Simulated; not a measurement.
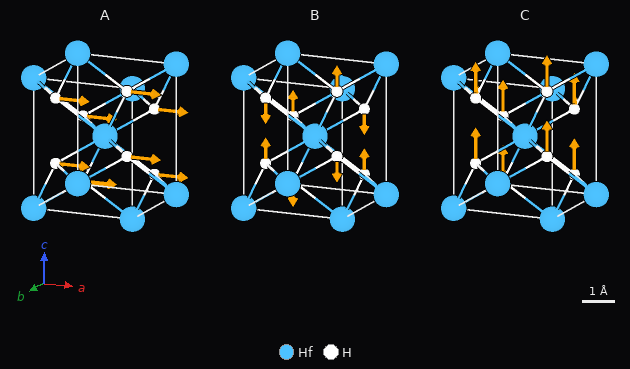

Modes of crystalline HfH2, space group I4/mmm (No. 139), at the zone centre (one member of each degenerate set). The orange arrows are the displacements of the atoms (eigenvector over the root of the mass), of arbitrary overall length and sign. The picture is a ball-and-stick view of the conventional cell (2 times the calculation's cell), seen from a free direction. Lengths and directions refer to the drawn axes.

Level of theory: DFT PBE, scalar-relativistic, plane waves, PAW.

The frequencies depend somewhat on the k-mesh and the smearing.

Which are infrared-active and which Raman-active?

Answer. A is E_u, infrared-active by symmetry (1025 cm⁻¹). B is B₁g, Raman-active by symmetry (1341 cm⁻¹). C is A₂u, infrared-active by symmetry (1106 cm⁻¹). The crystal has a centre of inversion, so no mode is both. In a metal the free carriers screen the infrared response.

The PBE phonon run behind this took 68 s of wall time on one thread (processor not recorded). The program was a development build.
